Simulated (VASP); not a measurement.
HgI₂

```xyz
12
Lattice="4.7336 0.0000 0.0000 0.0000 -7.4083 0.0000 0.0000 0.0000 -13.9430" Properties=species:S:1:pos:R:3 pbc="T T T"
Hg    0.0000   -2.5292   -6.9171
Hg    2.3668   -6.2333   -6.9171
Hg    0.0000   -4.8791  -13.8886
Hg    2.3668   -1.1750  -13.8886
I     0.0000   -4.3939   -8.7688
I     2.3668   -0.6897   -8.7688
I     0.0000   -3.0144   -1.7973
I     2.3668   -6.7186   -1.7973
I     0.0000   -0.6623   -5.0641
I     2.3668   -4.3665   -5.0641
I     0.0000   -6.7460  -12.0356
I     2.3668   -3.0418  -12.0356
```

Space group Cmc2₁; not relaxed (largest force 0.4 eV/Å).

All numbers below come from Kohn-Sham DFT of a periodic cell, PBE, VASP PAW PBE potentials, recommended in VASP 6.6.1.

> Predict the valence pseudo-density and electron localisation function between the atoms.

Hg–I (2.63 Å): ρ is about 0.52 e/Å³ halfway; the ELF is about 0.55 at the midpoint.

> Does the calculation give a band gap?

It is gapped, with a Kohn–Sham gap of 2.1 eV at the computed k-points (the band edges may lie off the mesh, which would make the gap smaller).

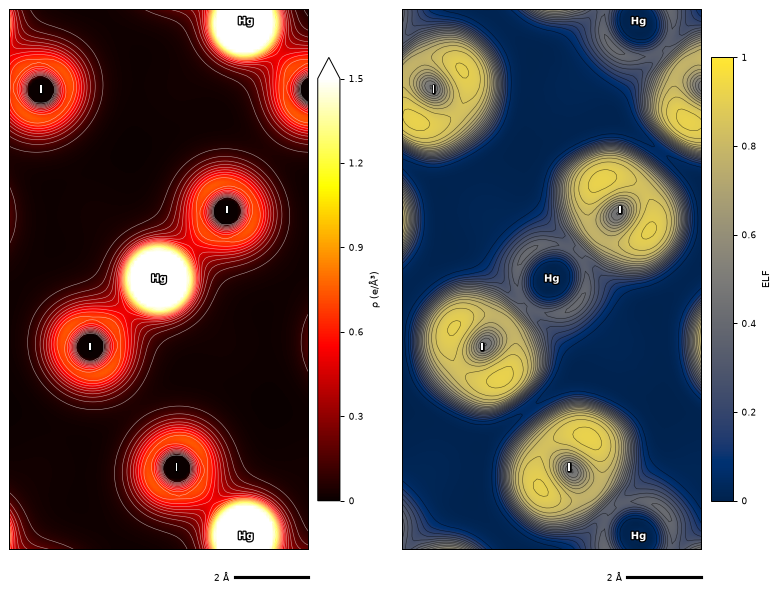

Computed valence pseudo-density and electron localisation function on the (100) plane of the conventional cell, in this order. 

The density is the valence pseudo-density of a PAW calculation; it isn't the true density close to the nuclei.

Timing: the PBE single point behind this (6 atoms in its input) took 4.7 min of wall time on one MPI rank of Intel Xeon 6975P-C (Granite Rapids). Command: `mpirun -np 1 vasp_std > vasp.out`. The host was shared, so the time is rough.
